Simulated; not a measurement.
Run report: Ti$_{3}$Al, single-point calculation

Ti$_{3}$Al (P-6m2, 4 atoms in the cell), computed with DFT PBE, scalar-relativistic, plane waves, PAW, PAW set soft_1, no spin polarisation.

The structure derives from a Materials Project entry. Figures and captions count atoms from 1; the log counts them from 0 in places.

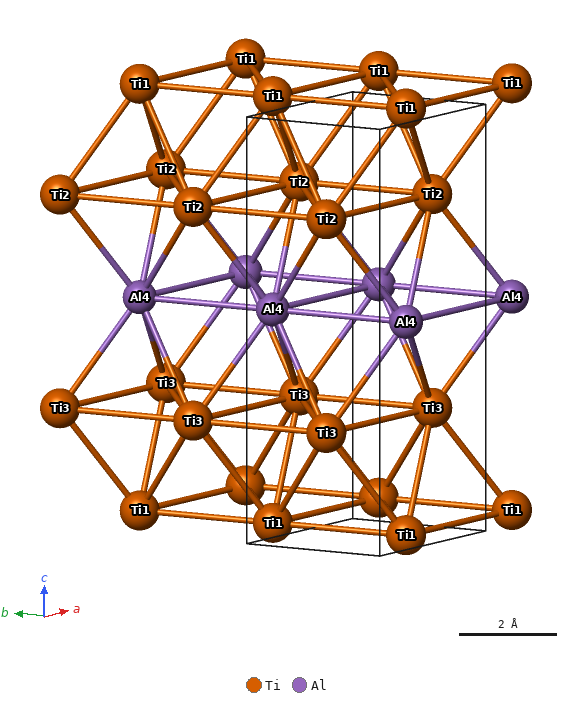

Fig. 1: The structure (ball-and-stick view of the cell of the calculation, repeated 2 × 3 × 1, seen at an oblique angle; atoms are numbered from 1 in the order of the input). An atom can appear more than once, as a periodic image.

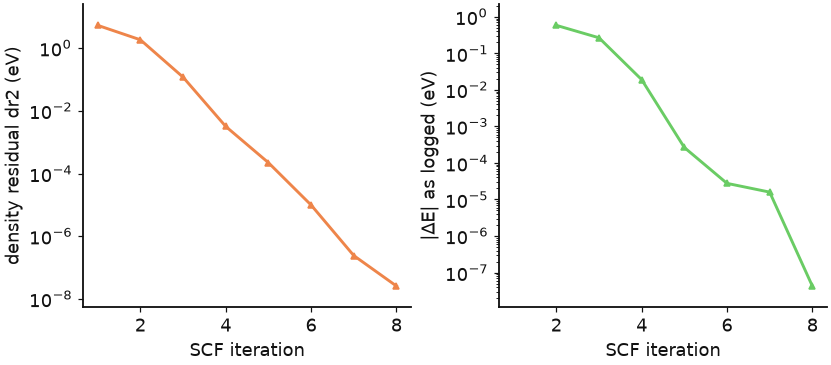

Fig. 2: Convergence of the self-consistent field: density residual dr2 and size of the energy change against the SCF iteration. The residual falls at every step.

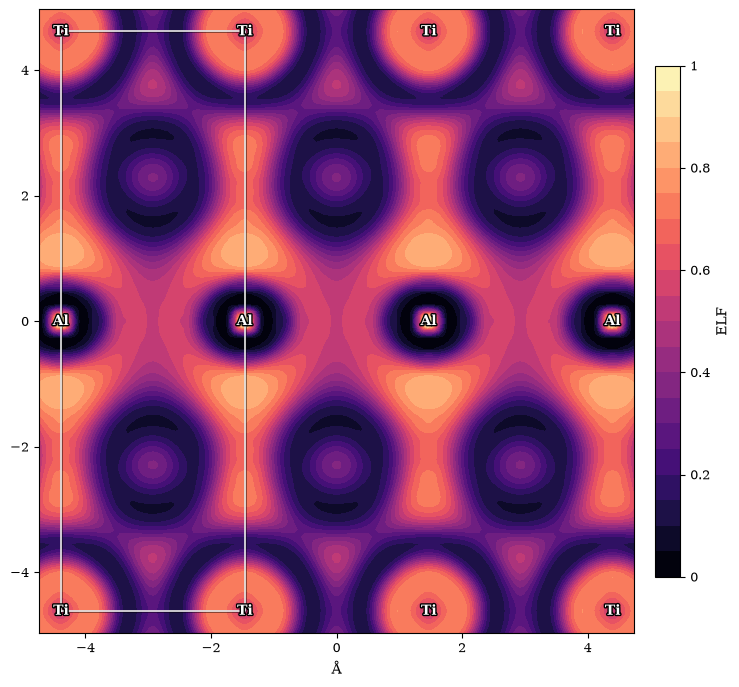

Fig. 3: ELF on the (100) plane of the conventional cell. Atoms in the plane: Ti and Al. Ti–Ti (2.93 Å): the ELF is about 0.25 at the midpoint (no shared electron pair).  The strong features right at Ti lie inside the PAW spheres (semicore, d or f shells) and say nothing about bonding. The plotted fields are those of the smooth pseudo-waves, so they aren't physical inside the PAW spheres.

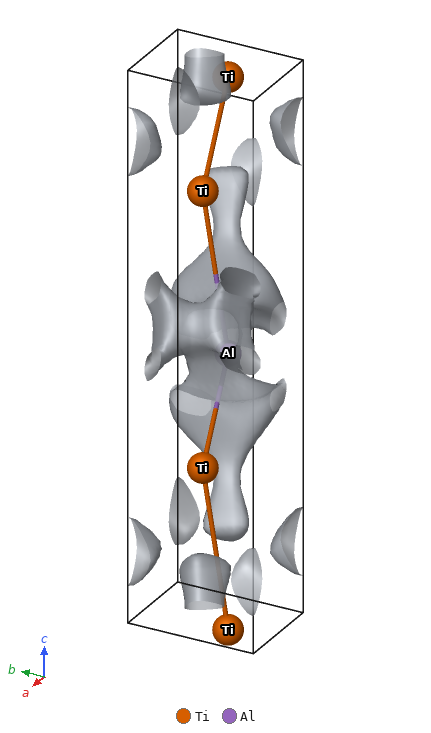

Fig. 4: Isosurface of the ELF at 0.6 (grey), seen at an oblique angle. Core shells and regions of very low density are left out. Sticks mark near contacts. The outline is the cell set on symmetry axes. Profiles from the grid: Ti–Ti (2.86 Å): the ELF is about 0.20 at the midpoint; no shared electron pair. Ti–Al (2.86 Å): the ELF is about 0.40 at the midpoint, which marks nearly free electrons, as in a simple metal.

The input and output of the run follow.

**Input file**
```yaml
crystal:
  lattice:
    - [2.9297375374, 0.0, 0.0]
    - [-1.4648687687, 2.5372271338, 0.0]
    - [0.0, 0.0, 9.2315308536]
  atoms:
    - { symbol: Ti, position: [0.6666666667, 0.3333333333, 0.0] }
    - { symbol: Ti, position: [0.3333333333, 0.6666666667, 0.7504575668] }
    - { symbol: Ti, position: [0.3333333333, 0.6666666667, 0.2495424332] }
    - { symbol: Al, position: [0.6666666667, 0.3333333333, 0.5] }
basis:
  ecutwfc: 520.0
kpoints:
  mp_grid: { grid: [18, 18, 6] }
hamiltonian:
  xc: pbe
  pseudopotentials: { kind: paw, paw: { folder: soft_1 } }
scf:
  occupations: { method: gaussian, width: 0.15 }
output:
  forces: true
  stress: true
  eigenvalues: true
  write_density: true
  write_potential: true
  elf: true
  volumetric_format: npy
```

Run as:
```bash
dft run input.yaml --threads 4 --pin off --max-ram 8192MiB --backend cpu --events-out ev --progress --plain --runs-dir out
```

**Output**
```
Engine: dft, x86_64-unknown-linux-gnu
Pseudopotentials: kind: paw
Pseudopotential: Ti, paw, valence charge 12, recommended cutoff 420 eV (normal), [file]
Pseudopotential: Al, paw, valence charge 3, recommended cutoff 420 eV (normal), [file]
Functional definition: PBE
  parameter kappa = 0.804
  parameter beta = 0.06672455060314922
  exchange = pbe_x(kappa = kappa, mu = beta*pi^2/3)
  correlation = pbe_c(beta = beta)
Crystal: 4 atoms, lattice volume = 68.622 Å³
Basis set: ecut = 520 eV, 1907 PW (Γ), exchange–correlation on 48×48×144 points (8 copies of the dense FFT grid, shifted against one another)
Bands: 24, of which v1, the nominal top of the filled ones, is band 20 counted from 1 (19 counted from 0)
Symmetry: 12 space group operations
Space group: P-6m2 (ITA 187), of the structure as read, at distance tolerance 4.1e-5 Å
k-points: 148 of 1944 (time reversal used)
Non-local potential: Ti, projectors of the file, l = 0: 3, l = 1: 2, l = 2: 3, l = 3: 1
Non-local potential: Al, projectors of the file, l = 0: 2, l = 1: 2, l = 2: 1
PAW form: soft (Blöchl's): semilocal exchange-correlation on the pseudo side does not see the compensation charge
PAW one-centre angular grid: Ti, 590 points (default); XC on 64 Gauss nodes
PAW one-centre angular grid: Al, 110 points (default); XC on 64 Gauss nodes
Initial density: superposition of atomic densities (chi_scale 0.1, normalization cell, long waves kept (reshape's long-wave potential 0.04 eV rms))
Initial wavefunctions: pseudopotential atomic-orbital guess
Functional: x = pbe(κ = 0.804, μ = 0.2195149727645171), c = pbe(β = 0.06672455060314922)
SCF iter   1: F=—  HF=-8037.923381 eV  |F-HF|=—  |Δ(HF+E_count)|=         —  Δρ=5.17e-2  dr2=5.35e0  ethr=3.10e-3  ⟨swp⟩=4.7  Hψ=12875  notcnv=0
preconditioner: auto → Kerker (q_TF=auto, 2.483 Å⁻¹)  [metal: Δε(μ)=0.009 eV  Ē_g=3.043 eV  σ=0.150 eV  W_gap=0.04  n_scr=12 (ndim 8)  ℏωp=17.4 eV  f_vac=0.000  D(μ)=3.60/eV (n_scr^D=38)]
SCF iter   2: F=—  HF=-8037.338476 eV  |F-HF|=—  |Δ(HF+E_count)|=   5.85e-1  Δρ=2.52e-2  dr2=1.85e0  ethr=3.10e-3  ⟨swp⟩=2.1  Hψ=6258  notcnv=0  defer=6
SCF iter   3: F=—  HF=-8037.071929 eV  |F-HF|=—  |Δ(HF+E_count)|=   2.67e-1  Δρ=5.79e-3  dr2=1.19e-1  ethr=3.10e-3  ⟨swp⟩=2.0  Hψ=5019  notcnv=0  defer=6
SCF iter   4: F=—  HF=-8037.052809 eV  |F-HF|=—  |Δ(HF+E_count)|=   1.91e-2  Δρ=1.28e-3  dr2=3.19e-3  ethr=3.05e-4  ⟨swp⟩=1.6  Hψ=5044  notcnv=0  defer=6
SCF iter   5: F=—  HF=-8037.052544 eV  |F-HF|=—  |Δ(HF+E_count)|=   2.65e-4  Δρ=3.86e-4  dr2=2.23e-4  ethr=8.18e-6  ⟨swp⟩=2.0  Hψ=4613  notcnv=0  defer=6
SCF iter   6: F=—  HF=-8037.052517 eV  |F-HF|=—  |Δ(HF+E_count)|=   2.76e-5  Δρ=9.32e-5  dr2=9.95e-6  ethr=5.72e-7  ⟨swp⟩=1.6  Hψ=3921  notcnv=0  defer=6
SCF iter   7: F=—  HF=-8037.052501 eV  |F-HF|=—  |Δ(HF+E_count)|=   1.59e-5  Δρ=1.79e-5  dr2=2.43e-7  ethr=2.55e-8  ⟨swp⟩=2.2  Hψ=4559  notcnv=0  defer=6
SCF iter   8: F=-8037.052501 eV  HF=-8037.052501 eV  |F-HF|=2.18e-8  |Δ(HF+E_count)|=   4.27e-8  Δρ=4.24e-6  dr2=2.59e-8  ethr=2.56e-10  ⟨swp⟩=8.4  Hψ=21687  notcnv=0
SCF 1 converged in 8 iterations: F = -8037.052501 eV  dr2 = 2.59e-8
  greatest PAW one-centre occupation: 0.999 electrons in one spin orbital (limit 2), on the Ti atom at site 0 (counted from 0), in its partial waves of l = 0
SCF converged after 8 iterations
Free energy (F): -8037.052501 eV
Harris-Foulkes:  -8037.052501 eV  (|F-HF|=2.18e-8)
Internal energy: -8037.009490 eV  (E = F + TS)
E sigma→0 (E₀):  -8037.030995 eV
Entropy (-TS):   -0.043011 eV (-10.753 meV/atom)
Fermi energy:    11.705811 eV
--- Per-component energies (eV) ---
  E_band       = -504.854503
  E_kinetic    = 864.385469
  E_local      = -3697.876519  (includes V_loc(G=0)·N_el)
  E_nonlocal   = 191.406491
  E_hartree    = 1563.544584
  E_xc         = -386.028853
  E_vxc        = -465.340537  (∫ρ·V_xc dr)
  E_paw        = -3595.635040  (= ΣΔE_a)
  E_vpaw       = -524.515554  (= ΣTr[D̂ρ^β])
  E_aug_tail   = -0.000088  (compensation charges beyond the density's cutoff)
  E_ewald      = -2976.805534
  E_smearing   = -0.043011  (= −TS)
  E_closure    = 0.000000  (closes the sum)
  Σ components = -8037.052501   (vs F -8037.052501, Δ=0.00e0)
--- Forces (eV/Å), atoms counted from 1 ---
  atom   1  Ti     0.00000000     0.00000000     0.00000000
  atom   2  Ti    -0.00000000    -0.00000000    -0.00508220
  atom   3  Ti    -0.00000000    -0.00000000     0.00508220
  atom   4  Al    -0.00000000    -0.00000000     0.00000000
  max |Σ_I F_I| component: 7.86e-17 eV/Å
--- Stress (GPa, compression-positive) ---
        0.007437       0.000000       0.000000
        0.000000       0.007437       0.000000
        0.000000       0.000000       0.043420
  P = ⅓ Tr σ = 0.0194 GPa (0.194 kbar)
--- Band table (eV; the first three rows and the last of 148) ---
  k-point 0: bands = ["-44.9843", "-44.9368", "-44.8783", "-21.5151", "-21.2676", "-20.9820", "-20.9467", "-20.9467", "-20.9073", "-20.9073", "-20.8696", "-20.8696", "3.2988", "6.6580", "6.9165", "9.2613", "10.9545", "12.1759", "12.4440", "12.5402", "12.5402", "12.6276", "12.6276", "12.9341"]
  k-point 1: bands = ["-44.9843", "-44.9368", "-44.8783", "-21.5153", "-21.2670", "-20.9823", "-20.9467", "-20.9467", "-20.9073", "-20.9073", "-20.8696", "-20.8696", "3.3085", "6.3381", "7.3331", "9.1778", "10.8888", "12.1638", "12.4550", "12.5410", "12.5410", "12.6257", "12.6257", "12.9364"]
  k-point 2: bands = ["-44.9843", "-44.9368", "-44.8783", "-21.5159", "-21.2659", "-20.9828", "-20.9467", "-20.9467", "-20.9073", "-20.9073", "-20.8696", "-20.8696", "3.3287", "6.0586", "7.8940", "8.9165", "10.7664", "12.1430", "12.4740", "12.5427", "12.5427", "12.6220", "12.6220", "12.9410"]
  k-point 147: bands = ["-44.8536", "-44.8535", "-44.8424", "-21.3731", "-21.3610", "-21.3227", "-21.2377", "-21.2346", "-21.1824", "-21.1482", "-21.0469", "-21.0306", "9.6551", "9.7705", "9.9878", "10.3967", "10.5397", "10.5448", "10.8239", "11.0574", "11.6394", "11.7431", "11.8026", "13.4453"]
```

**Key numbers**

- outcome: converged
- space group (tolerance 0.01 Å): P-6m2 (187)
- electrons treated: 39
- free energy: −8037.0525 eV
- Fermi energy: 11.706 eV
- gap on the k-point mesh: none (metallic)
- pressure: 0.02 GPa
- largest force (length of the vector): 0.005 eV/Å
- hardware: 4 threads of Intel Xeon @ 2.50GHz (Skylake/Cascade Lake), 12 GiB of memory available, shared host
- wall time: 16 s (CPU time 52 s)
- peak memory: 0.64 GiB
